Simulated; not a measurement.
As

```
As
1.0
     2.70368    0.00000    0.00000
     0.00000    2.70368    0.00000
     0.00000    0.00000    2.70368
As
1
Direct
  0.50000 0.50000 0.50000
```

Space group Pm-3m; a cell that goes back to a database of computed crystals (as listed there, or changed since), not necessarily the ambient phase; computed pressure about 2 GPa in this cell.

These are results of Kohn-Sham DFT of a periodic cell, PBE, built-in PAW, not measurements.

Core electrons are frozen (PAW), and the valence fields are smoothed inside the atomic spheres.

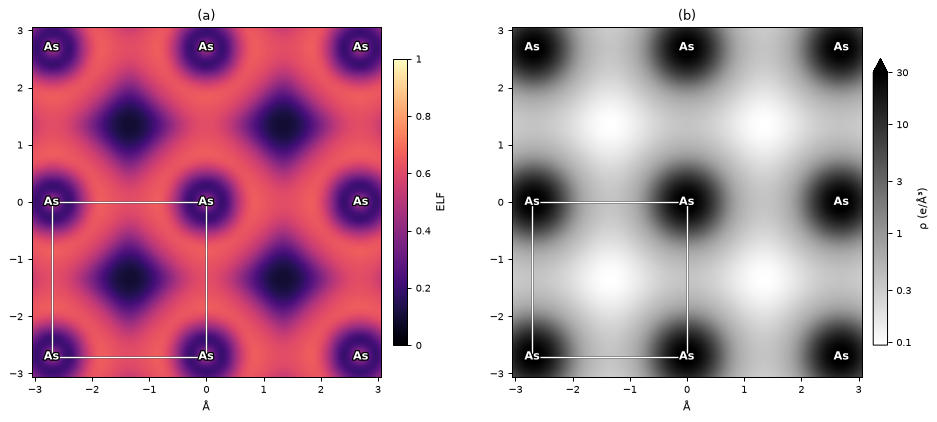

Figure 1. (a) ELF; (b) valence pseudo-density on the (010) plane of the conventional cell.

Interpret the plot.

Answer.
- The plane passes through As nuclei.
- As–As (2.70 Å): ρ is about 0.36 e/Å³ halfway; the ELF peaks at about 0.65 between the atoms.
- Between the atoms the lowest density in this plane is 0.09 e/Å³.

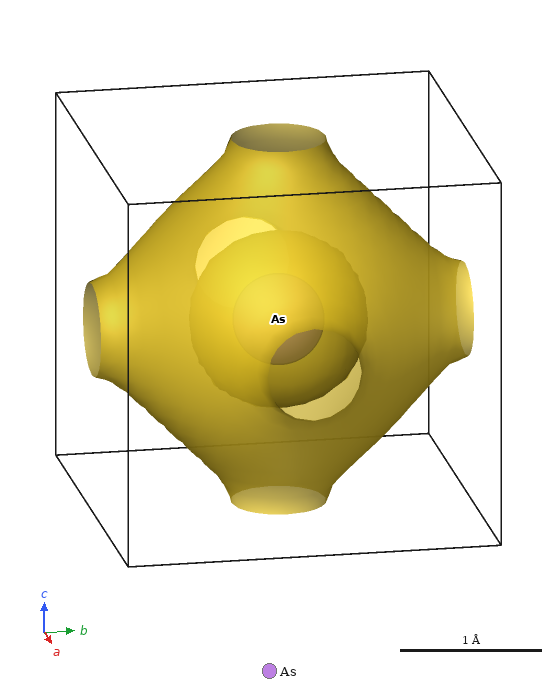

Figure 2. Isosurface of the ELF at 0.55 (yellow), seen at an oblique angle. Core shells and regions of very low density are left out.

Identify the bonds, lone pairs and shells in this picture.

Answer. The ELF exceeds this value in one network that runs through the whole crystal, counted in one cell of 1 atoms. Regions shared between cells count once. There are no localised bonds or lone pairs at this value.

Does the calculation give a band gap?

Answer. It is metallic or semimetallic at this level of theory: no gap opens.

The PBE band structure behind this took 0.86 s on 2 threads of Arm Neoverse V2, with a peak memory of 0.26 GiB. Command: `dft run input.yaml --threads 2 --pin off --max-ram 5632MiB --backend cpu --events-out ev --progress --plain --runs-dir out`. The host was shared, so the time is rough. The program was a development build.
